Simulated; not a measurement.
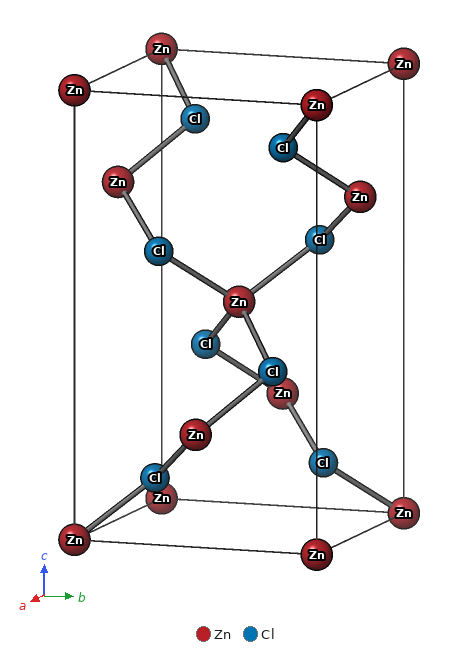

The figure gives a ball-and-stick picture of the atoms, viewed slightly off an axis. The parallelepiped is the conventional unit cell.

Pairs joined by sticks: Cl–Zn up to 2.85 Å (cut-off distances).

> Count the atoms and give the formula.

ZnCl₂. The cell holds 4 Zn, 8 Cl, counting shared atoms by their share.

> Lattice type?

Body-centred tetragonal.

> What lies around Zn?

Four Cl in a tetrahedral arrangement.

> Which atoms are bonded to Cl?

Each Cl has two Zn in a bent arrangement.

> Does the bonding give isolated units, chains, sheets or a framework?

The bonds build a three-dimensional framework.

Origin of the cell: a structure listed in the Materials Project. Atoms and cell were optimised with DFT, PBEsol, plane waves, PAW.

Time and hardware: the PBEsol relaxation behind this (6 atoms in its input) took 14 s of wall time on 2 threads of AMD EPYC 7R13 (Zen 3), with a peak memory of 0.61 GiB. The host was shared, so the time is rough. The program was a development build.
